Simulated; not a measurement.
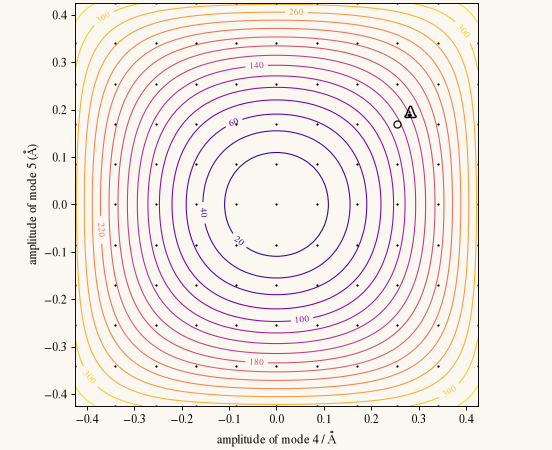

Li (Fm-3m, No. 225; 2 atoms in the cell). 
- The energy is mapped over two normal modes frozen in (zone-centre modes of the 2-atom cell of this scan, which folds in the wave vector (0, 1/2, 1/2) of the primitive cell).
- The first coordinate is: amplitude of mode 4 (255 cm⁻¹), largest displacement; the second: amplitude of mode 5 (255 cm⁻¹), largest displacement.
- Nothing is relaxed (the cell and all other modes fixed).
- Grid: 11 × 11 points; 21 points were computed and 100 follow by symmetry.
- Points are written as (first, second).
- All energies are given in meV per cell relative to the lowest grid point.
- Theory: DFT PBE+D3(BJ), scalar-relativistic, plane waves, PAW. Settings: cutoff 520 eV, k-mesh 16×16×12 in the order of the run's cell vectors, gaussian smearing 0.15 eV, no spin polarisation.

Drawn: contour lines labelled in meV, dots at the grid points, the point A. Between grid points the surface is interpolated.

Question: Which way does the force act at A, and how strong is it?

Answer: A, at (0.255 Å, 0.170 Å), is not a stationary point. The computed force is 690 meV for each Å towards smaller values of the first coordinate and 350 meV for each Å towards smaller values of the second coordinate.

Run time: the run behind this (2 atoms in its input) took 4.7 min (wall time) on one thread of Arm Neoverse V1. Command: `dft run input.yaml --threads 1 --pin off --max-ram 2048MiB --backend cpu --events-out ev --progress --plain --runs-dir out`. The host was shared with other jobs. The program was a development build.
